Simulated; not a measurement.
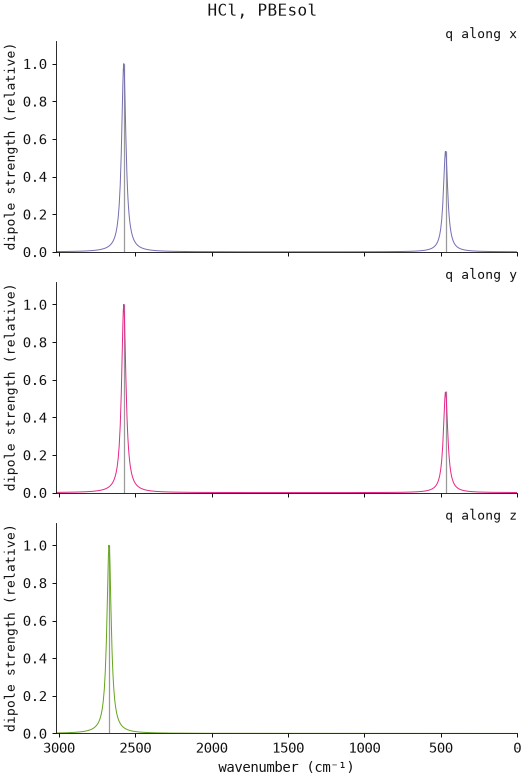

The picture above shows the polar optical modes, transverse and longitudinal, for each direction of approach to the zone centre for HCl, space group I4mm (No. 107). Lines are broadened by Lorentzians of 35 cm⁻¹ full width; each panel is scaled to its strongest line. Modes with imaginary frequency are left out of the spectrum.

The given structure:
```yaml
crystal:
  lattice:
    - [-1.49286, 1.49286, 2.12671]
    - [1.49286, -1.49286, 2.12671]
    - [1.49286, 1.49286, -2.12671]
  atoms:
    - { symbol: H, position: [0.68031, 0.68031, 0.00000] }
    - { symbol: Cl, position: [0.98769, 0.98769, 0.00000] }
```

Computed with an electronic-structure code: optical phonons of an insulator on the approach to the zone centre along x, y and z with the field of polar modes, imaginary frequencies are negative; plane waves with PAW datasets. Level: PBEsol, no spin polarisation.

```tsv
setting	value
wave cutoff	420 eV
k mesh	8×8×8
occupations	fixed
pressure	32 GPa
```

Where do the polar lines stronger than 2 % of the strongest lie for each direction?

Along x the polar lines lie at 469.0, 2575.6 cm⁻¹; along y the polar lines lie at 469.0, 2575.6 cm⁻¹; along z the polar lines lie at 2671.9 cm⁻¹.

Note: coarse k mesh; response not fully shown to be converged on the k mesh.

Timing: the PBEsol phonon run behind this took 29 s (wall time) on one thread (processor not recorded). The program was a development build.
